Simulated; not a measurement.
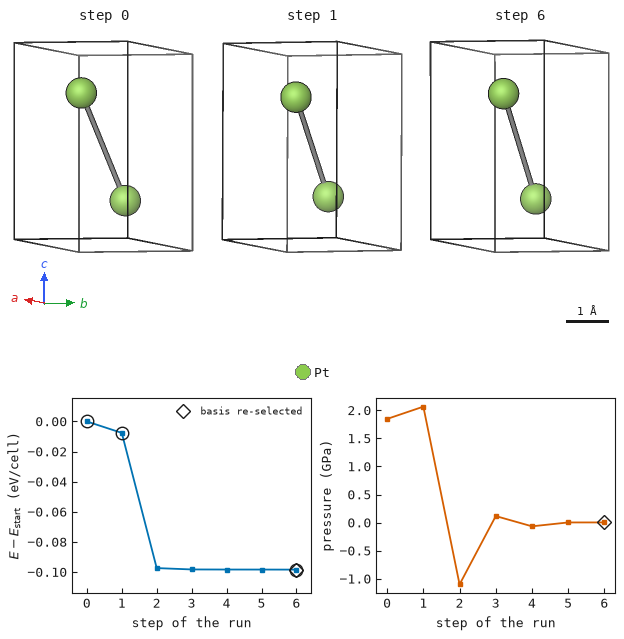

Frames of a relaxation of a crystal of Pt (set up in P-1), marked on the history of the run. A ball-and-stick model of the cell of the calculation, seen from a free direction.

Case: all atoms moved at random, sigma 0.25 Å for each component; relaxed back.

Theory: DFT r2SCAN, scalar-relativistic, plane waves, PAW. Set-up: plane-wave cutoff 500 eV; k-point mesh 12 × 12 × 8; occupations gaussian; smearing width 0.15 eV; no spin polarisation; cell and atoms relaxed; force threshold 0.01 eV/Å; at most 80 steps.

Q: What happens along the run?

A: The largest moves relative to the cell, 0.16 Å, are those of Pt atoms. The volume changes by +0.4 %, with a 2.733 → 2.711 Å (−0.8 %), b 2.733 → 2.742 Å (+0.3 %), c 4.765 → 4.791 Å (+0.5 %), γ 120.0° → 119.6°. Among the contacts that change: Pt–Pt 2.860 → 2.752 Å, Pt–Pt 2.669 → 2.752 Å, Pt–Pt 2.825 → 2.752 Å, Pt–Pt 2.706 → 2.752 Å. Within 0.06 Å the space group is P-1 at the start and I4/mmm at the end; at a tighter tolerance it can be lower. Over 5 accepted moves (6 points after the start) the energy falls by 98.4 meV per cell of the calculation. Largest force component: 1.1 eV/Å at the start, 0.00026 eV/Å at the end. The pressure goes from 1.85 to 0.00 GPa. The SCF was repeated once at an unchanged geometry on a basis and grid sized afresh for the cell, which shifted the energy by less than 0.05 meV per cell of the calculation at most. Cost: 3.8 min on 1 thread of Intel(R) Xeon(R) Platinum 8375C CPU @ 2.90GHz (Ice Lake), with other jobs on the host, peak memory 0.77 GiB. Energy changes below include the shifts from bases selected anew. From step 0 to 1: Pt atoms move most (0.18 Å), volume +0.4 %, energy −7.6 meV per cell of the calculation. From step 1 to 6: Pt atoms move most (0.06 Å), energy −90.8 meV per cell of the calculation.

| step | E − E(0), meV/atom | largest force component, eV/Å | pressure, GPa | volume, Å³/atom | note |
| --- | --- | --- | --- | --- | --- |
| 0 | 0.00 | 1.0607 | 1.85 | 15.412 |  |
| 1 | -3.80 | 1.5090 | 2.07 | 15.469 |  |
| 2 | -48.67 | 0.0104 | -1.10 | 15.548 |  |
| 3 | -49.13 | 0.0044 | 0.12 | 15.472 |  |
| 4 | -49.16 | 0.0002 | -0.07 | 15.479 |  |
| 5 | -49.16 | 0.0003 | 0.00 | 15.476 |  |
| 6 | -49.18 | 0.0003 | 0.00 | 15.476 | same geometry, new basis |
